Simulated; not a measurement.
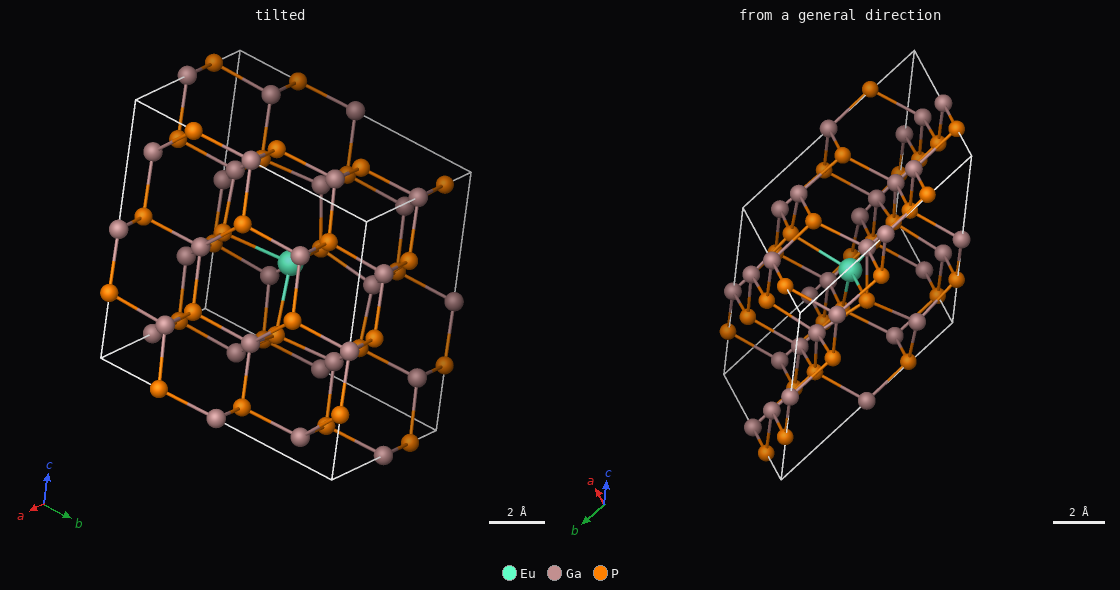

Ball-and-stick representation of a periodic structure, projected slightly off an axis and from a general direction. The lines enclose the supercell; boundary atoms appear with their images. The host is GaP, in a cell of 32 sites, and the cell is neutral.

Q: What imperfection does the supercell contain?

A: Europium on a gallium site (a substitutional impurity). It is bonded to four P in a distorted tetrahedral arrangement at about 2.8 Å.

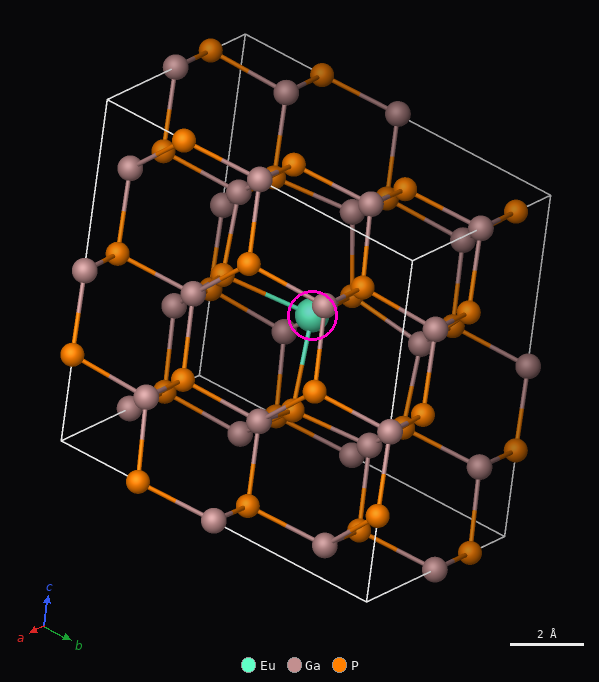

The same cell with a ring at the defect's site.

The atoms were relaxed in the host's cell with DFT PBE+U, scalar-relativistic, plane waves, PAW.

Timing: the PBE+U relaxation behind this took 9 min of wall time on 8 threads of Intel Xeon at 2.5 GHz (Skylake/Cascade Lake). Shared machine; development build.
